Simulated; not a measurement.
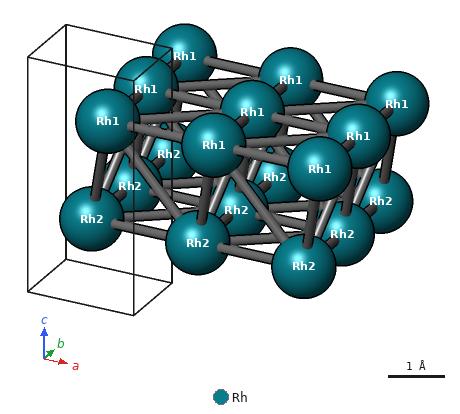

This is the input geometry for a relaxation of a crystal of Rh (set up in P-1). Style: ball-and-stick. Shown: the cell of the calculation, repeated 3 × 3 × 1 with one cell outlined, slightly off an axis.

Case: all atoms moved at random, sigma 0.05 Å for each component; relaxed back.

Computed with an electronic-structure code, DFT PBEsol, scalar-relativistic, plane waves, PAW.

The input:
```yaml
crystal:
  lattice:
    - [2.6887360847, 0.0, 0.0]
    - [-1.3443680423, 2.3285137534, 0.0]
    - [0.0, 0.0, 4.329020244]
  atoms:
    - { symbol: Rh, position: [0.6441410288, 0.3102743116, 0.7488255342] }
    - { symbol: Rh, position: [0.3558589712, 0.6897256884, 0.2511744658] }
basis:
  ecutwfc: 420
kpoints:
  mp_grid: { grid: [12, 12, 8] }
hamiltonian:
  xc: pbesol
scf:
  occupations: { method: gaussian, width: 0.15 }
output:
  forces: true
  stress: true
  eigenvalues: true
relax:
  adjacent_minimum: "off"
  f_tol: 0.01
  max_steps: 80
  cell: { stress_tol: 0.1 }
```

Run as
```bash
dft run input.yaml --threads 1 --pin off --max-ram 2560MiB --backend cpu --events-out ev --progress --plain --runs-dir out
```

Question: What does the optimiser find from here?

Answer: Over 3 accepted moves (4 points after the start) the energy falls by 17.3 meV per atom. Largest force component: 0.49 eV/Å at the start, under 0.0001 eV/Å at the end. The pressure goes from 0.71 to −0.02 GPa. At 1 point the geometry stayed and the basis and grid were re-selected for the new cell (energy shift of less than 0.05 meV per atom at most each time). The largest moves relative to the cell, 0.061 Å, are those of Rh1 and Rh2. Rh1 goes along [1 1 0]. The drawn cell changes at constant volume: a = b 2.689 → 2.686 Å (−0.1 %), c 4.329 → 4.338 Å (+0.2 %). Some distances before and after: Rh1–Rh2 2.595 → 2.667 Å, Rh1–Rh2 (another image) 2.735 → 2.667 Å, Rh1–Rh2 (another image) 2.676 → 2.667 Å. Within 0.06 Å the space group is P2_1/m at the start and P6_3/mmc at the end; at a tighter tolerance it can be lower.

After the run, drawn alike:

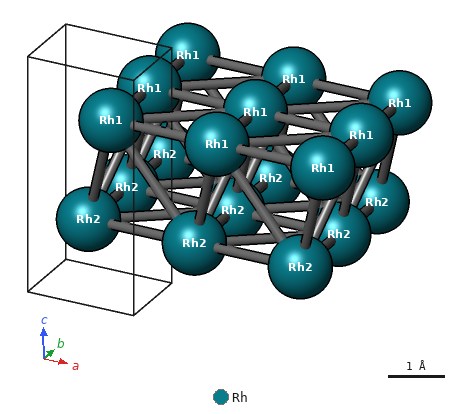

The PBEsol cell relaxation behind this (2 atoms in its input) took 69 s (wall time) on one thread of Arm Neoverse V2, with a peak memory of 0.54 GiB. The host was shared with other jobs. The program was a development build.
